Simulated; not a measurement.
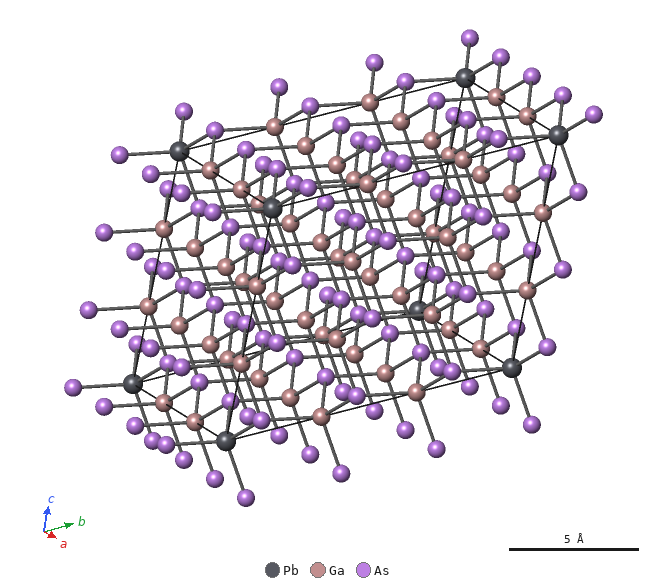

Ball-and-stick drawing of the structure, looking slightly off an axis. Thin lines show the simulation cell, with boundary atoms drawn in all their periodic places. Some atoms of the next cells are drawn as well.

The composition is Ga$_{26}$As$_{27}$Pb.

**To which atoms is each Ga bonded?**

Each Ga has four As in a tetrahedral arrangement at about 2.4 Å.

**Give the coordination environment of Pb.**

Four As in a tetrahedral arrangement at about 2.4 Å.

**What is the topology of the bonding, in broad terms?**

The bonds build a three-dimensional framework.

Its origin is a structure as deposited in the Crystallography Open Database, repeated into a supercell with a point defect put in. Earlier steps of the study may have refined or changed the cell and positions. The program was used for an electronic-structure calculation on it.

At this level of theory the cell isn't at rest (compressed, at 5 GPa and force components up to 1.6 eV/Å), so its distances can differ from those at equilibrium, the more so the softer the solid.

The run behind this (54 atoms in its input) took 36 s of wall time on 4 threads of Intel Xeon 6975P-C (Granite Rapids), with a peak memory of 5.9 GiB. Command: `dft run input.yaml --threads 4 --pin off --max-ram 8192MiB --backend cpu --events-out ev --progress --plain --runs-dir out`. The host was shared with other jobs. The program was a development build.
